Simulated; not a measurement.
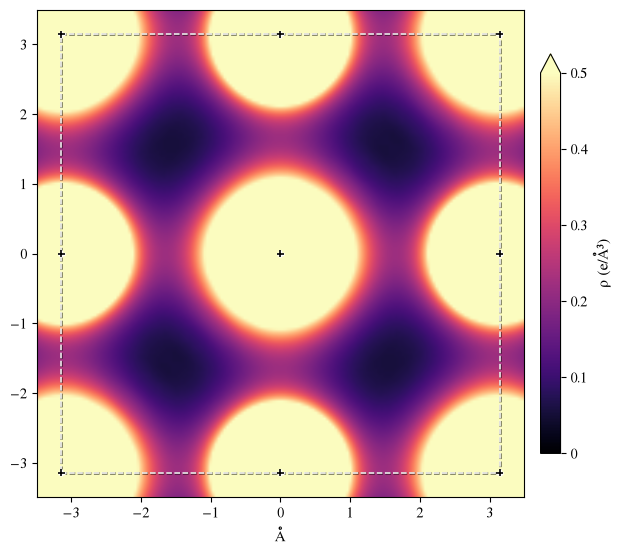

The valence charge density (pseudo) on a plane through atoms (crosses mark nuclei in the plane).

Level of theory: Kohn-Sham DFT of a periodic cell, PBEsol, built-in PAW.

Candidates:
A. SnTe, a = 6.28 Å, b = 6.28 Å, c = 6.28 Å, α = 90.00°, β = 90.00°, γ = 90.00°. Space group Fm-3m.
B. Ta, a = 2.79 Å, b = 2.79 Å, c = 4.95 Å, α = 90.00°, β = 90.00°, γ = 120.00°. Space group P6₃/mmc; a cell that goes back to a database of computed crystals (as listed there, or changed since), not necessarily the ambient phase; computed pressure about 20 GPa in this cell.
C. CuO, a = 4.03 Å, b = 4.36 Å, c = 5.22 Å, α = 90.00°, β = 90.00°, γ = 90.00°. Space group Cccm; a cell that goes back to a database of computed crystals (as listed there, or changed since), not necessarily the ambient phase; computed pressure about −11 GPa in this cell.

> Which candidate gave the map?

Candidate A: SnTe on the (010) plane of the conventional cell, which holds Te and Sn. Sn–Te (3.14 Å): the density is about 0.23 e/Å³ at the midpoint.

Wall-clock times: PBEsol cell relaxation (2 runs, 2 atoms), 3.6 to 5.4 s each on 2 threads of AMD EPYC 7R13 (Zen 3); PBEsol single point (4 atoms), 5.3 s on one thread of Intel Xeon at 2.3 GHz. This isn't a like-for-like benchmark. The hosts were shared, so the times are rough. The program was a development build.
